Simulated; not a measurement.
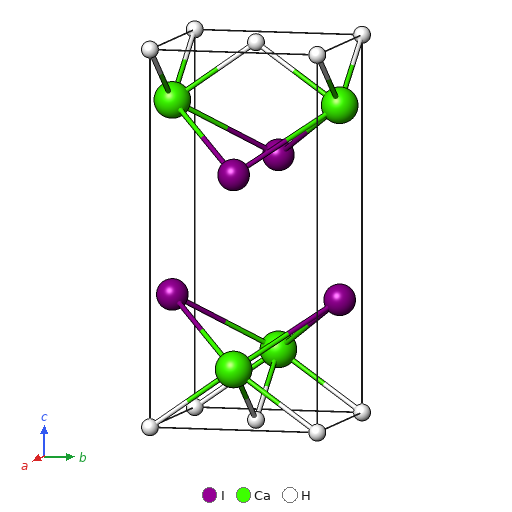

System: CaHI, space group P4/nmm (No. 129). The picture shows the cell.

Starting cell:
```
CELL_PARAMETERS angstrom
4.07100 0.00000 0.00000
0.00000 4.07100 0.00000
0.00000 0.00000 8.94100
ATOMIC_POSITIONS crystal
I 0.50000 0.00000 0.32500
I 0.00000 0.50000 0.67500
Ca 0.50000 0.00000 0.84000
Ca 0.00000 0.50000 0.16000
H 0.50000 0.50000 0.00000
H 0.00000 0.00000 0.00000
```

Computed with an electronic-structure code: Born effective charges by linear response at the zone centre, in units of the proton charge, Cartesian axes of the given cell; plane-wave DFT, no spin polarisation. Level: PBE.

```tsv
setting	value
k mesh	6×6×4
occupations	fixed
potentials	built-in PAW
wave cutoff	420 eV
density cutoff	1680 eV
program settings	xc grid level 2, xc grid task field_response
```

What does the calculation give for the mean Born effective charge of each atom? The cases: I 1; I 2; Ca 1; Ca 2; H 1; H 2.

Ca 1 and Ca 2 share the largest size, 2.26 e, and the charges add up to 0.00 e. I 1 and I 2 are equally anisotropic; for I 1: its diagonal components run from −1.40 to −0.88 e.

```csv
atom,mean Born effective charge (e),Born charge xx (e),Born charge zz (e)
I 1,-1.23,-1.401,-0.876
I 2,-1.23,-1.401,-0.876
Ca 1,2.26,2.418,1.958
Ca 2,2.26,2.418,1.958
H 1,-1.04,-1.017,-1.082
H 2,-1.04,-1.017,-1.082
```

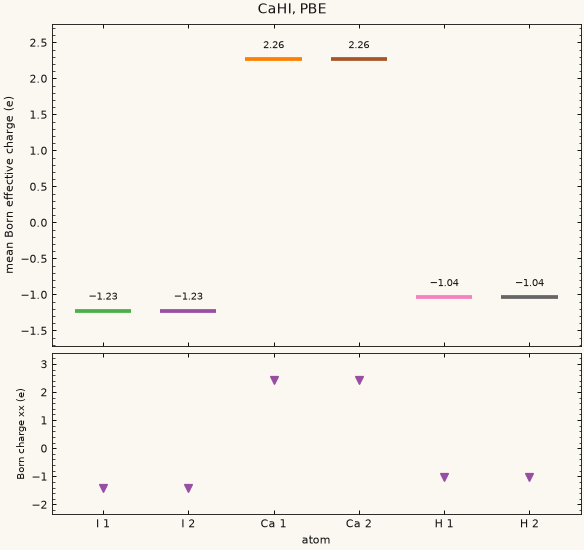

Limits of the calculation: spin-orbit coupling left out, heavy elements.

Run time: the run behind this (6 atoms in its input) took 2 min of wall time on 2 threads of AMD EPYC 7R43 (Zen 3), with a peak memory of 1.4 GiB. Command: `dft run input.yaml --threads 2 --pin off --max-ram 5632MiB --backend cpu --events-out ev --progress --plain --runs-dir out`. The host was shared with other jobs. The program was a development build.
